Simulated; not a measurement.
Take the following structure.

```yaml
crystal:
  lattice:
    - [3.75651, 0.00000, 0.00000]
    - [-1.87826, 3.25323, 0.00000]
    - [0.00000, 0.00000, 11.20153]
  atoms:
    - { symbol: Co, position: [0.00000, 0.00000, 0.78724] }
    - { symbol: Co, position: [0.66667, 0.33333, 0.51342] }
    - { symbol: Co, position: [0.33333, 0.66667, 0.23960] }
    - { symbol: Si, position: [0.33333, 0.66667, 0.44497] }
    - { symbol: Si, position: [0.00000, 0.00000, 0.17115] }
    - { symbol: Si, position: [0.66667, 0.33333, 0.71879] }
    - { symbol: Si, position: [0.33333, 0.66667, 0.03424] }
    - { symbol: Si, position: [0.00000, 0.00000, 0.58188] }
    - { symbol: Si, position: [0.66667, 0.33333, 0.30806] }
```

Question: Summarise the structure in words.

Answer: Its composition is CoSi2. Space group P3m1 (No. 156), lattice primitive hexagonal. There are 9 atoms in the cell: 3 Co, 6 Si. Co takes three kinds of site: 1a with four Si at 2.30 Å; 1c with eight Si in a cubic arrangement at 2.30 Å; 1b with eight Si in a cubic arrangement at 2.30 Å. By contacts within bonding range, the coordination numbers are Si 1 to 4 (mean 3.3). The contacts within bonding distance build CoSi2 layers parallel to (001).

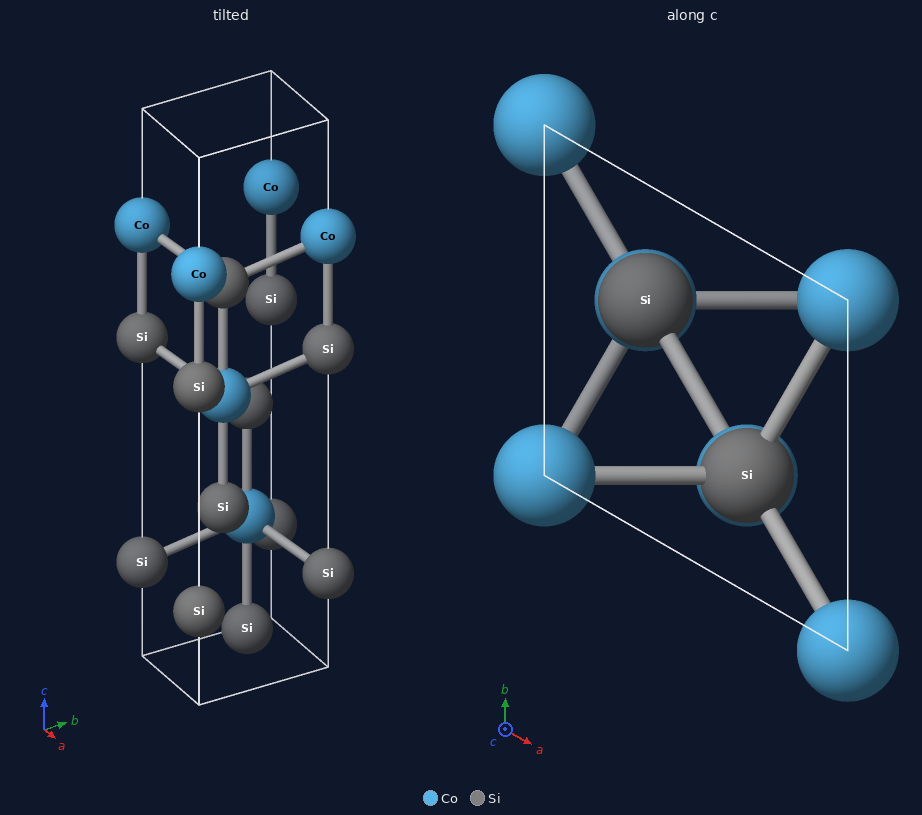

Crystal structure, ball-and-stick style, seen slightly off an axis and along the c axis. The box is the conventional unit cell; atoms on or close to its faces, edges and corners are drawn wherever they repeat.

The cell started as a structure as deposited in the Crystallography Open Database. The crystal was then opened or pressed together across a cut. It was run through an electronic-structure code as a DFT input.

At this level of theory the run's own cell isn't at rest (stretched, at -6 GPa and forces up to 0.7 eV/Å), so its distances can differ from those at equilibrium, the more so the softer the solid.

Cost: the PBEsol single point behind this (9 atoms in its input) took 36 s on 2 threads of Arm Neoverse V1, with a peak memory of 0.7 GiB. The command was `dft run input.yaml --threads 2 --pin off --max-ram 5120MiB --backend cpu --events-out ev --progress --plain --runs-dir out`. The host was shared with other jobs. The program was a development build.
